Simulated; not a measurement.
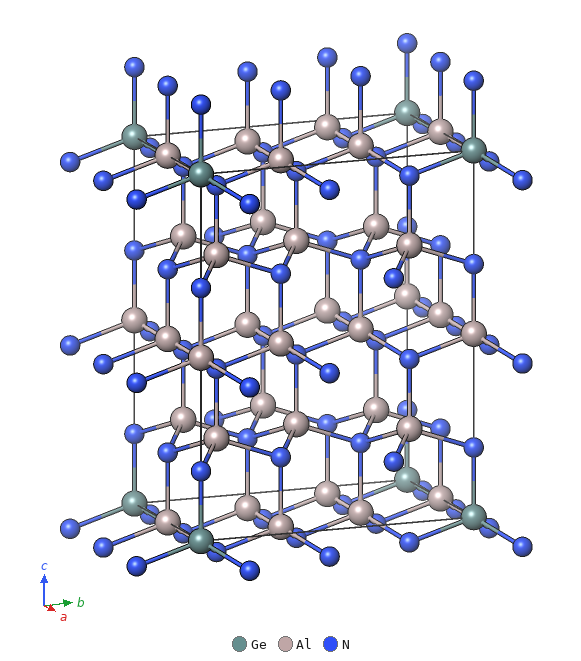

Ball-and-stick drawing of the structure, looking slightly off an axis. The frame is the cell (the run's own, in a reduced setting); atoms at its boundary are shown with their periodic copies. Some atoms of the next cells are drawn as well.

Unit-cell dimensions: a = 6.226 Å, b = 8.236 Å, c = 9.962 Å, α = 90.00°, β = 90.00°, γ = 100.89°.

Pairs joined by sticks: Al–N up to 2.38 Å, Ge–N up to 2.48 Å (cut-off distances).

The composition is Al$_{23}$GeN$_{24}$.

**Describe the coordination of Ge.**

Each Ge has four N in a tetrahedral arrangement at about 1.9 Å.

**Describe the environment of the Al atoms.**

Four N in a tetrahedral arrangement at about 1.9 Å.

**What is the topology of the bonding, in broad terms?**

The bonds build a three-dimensional framework.

The model was built from a structure as deposited in the Crystallography Open Database, repeated into a supercell with a point defect put in. Earlier steps of the study may have refined or changed the cell and positions. It went into a calculation with the program.

At this level of theory the cell isn't at rest (compressed, at 6 GPa and force components up to 1.2 eV/Å), so its distances can differ from those at equilibrium, the more so the softer the solid.

The run behind this (48 atoms in its input) took 2.5 min of wall time on one thread of Arm Neoverse V2, with a peak memory of 1.3 GiB. Command: `dft run input.yaml --threads 1 --pin off --max-ram 3072MiB --backend cpu --events-out ev --progress --plain --runs-dir out`. The host was shared, and the program was a development build.
